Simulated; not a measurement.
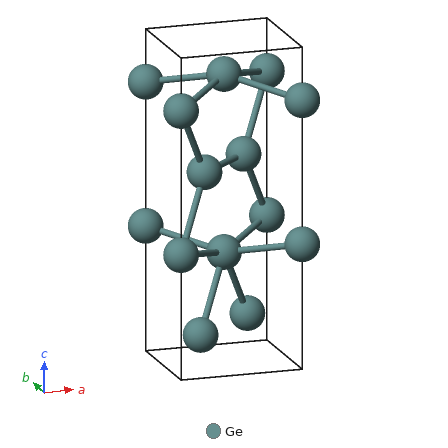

System: Ge, space group Fmmm (No. 69). The picture shows the cell.

The given structure:
```
CELL_PARAMETERS angstrom
-2.61207 -2.85111 0.00000
2.61207 -2.85111 0.00000
0.00000 0.00000 9.87338
ATOMIC_POSITIONS crystal
Ge 0.00000 0.00000 0.38817
Ge 0.50000 0.50000 0.88817
Ge 0.00000 0.00000 0.83553
Ge 0.50000 0.50000 0.33553
Ge 0.22726 0.22726 0.11185
Ge 0.72726 0.72726 0.61185
Ge 0.77274 0.77274 0.11185
Ge 0.27274 0.27274 0.61185
```

Calculation: rigid opening of a crystal across a plane by lengthening cell vector c along the normal, one cut a cell, unrelaxed, by plane-wave density functional theory with PAW datasets, free energies less that of the undisturbed cell; scalar-relativistic. Level: PBEsol, no spin polarisation.

wave cutoff 420 eV; k mesh 12×12×5; occupations Gaussian; smearing width 0.15 eV; k shift (0, 0, 0) (mesh steps); start relaxed; height of the cut 0 (fraction of cell vector c).

Describe the result: the separation energy against opening. The opening takes the values −0.30, 0.00, 0.25, 0.50, 1.00, 2.00, 3.00, 6.00 Å.

The energy levels off at about 1340 mJ/m², the work of separating the two rigid halves, or 670 mJ/m² for each new face on average. The energy rises on both sides of the starting structure, which is therefore the lowest of these points. The separation energy is 327.3 mJ/m² at opening −0.30 Å and 1340.6 mJ/m² at 6.00 Å; the lowest computed point is at opening 0.00 Å (0.0 mJ/m²), in a single well. The greatest sampled traction is 9.37 GPa.

```tsv
opening (Å)	separation energy (mJ/m²)
-0.30	327.3
0.00	0.0
0.25	108.7
0.50	326.4
1.00	760.4
2.00	1211.2
3.00	1320.9
6.00	1340.6
```

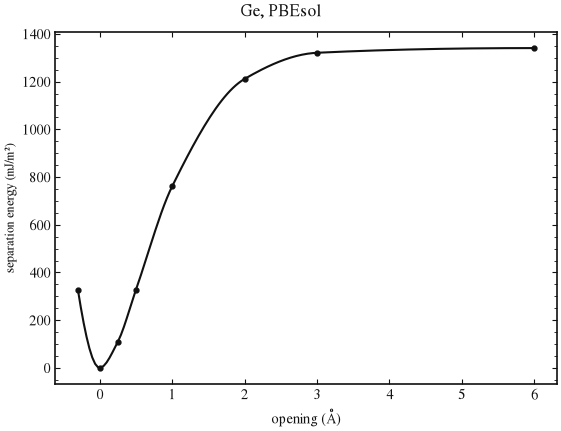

Run times: 8 of the runs behind this (PBEsol single point; inputs of 8 atoms) took 28 s to 1.9 min of wall time each (median 57 s), on 2 threads of Arm Neoverse V2. Launch command: `dft run input.yaml --threads 2 --pin off --max-ram 5120MiB --backend cpu --events-out ev --progress --plain --runs-dir out`. The hosts were shared, and the program was a development build.
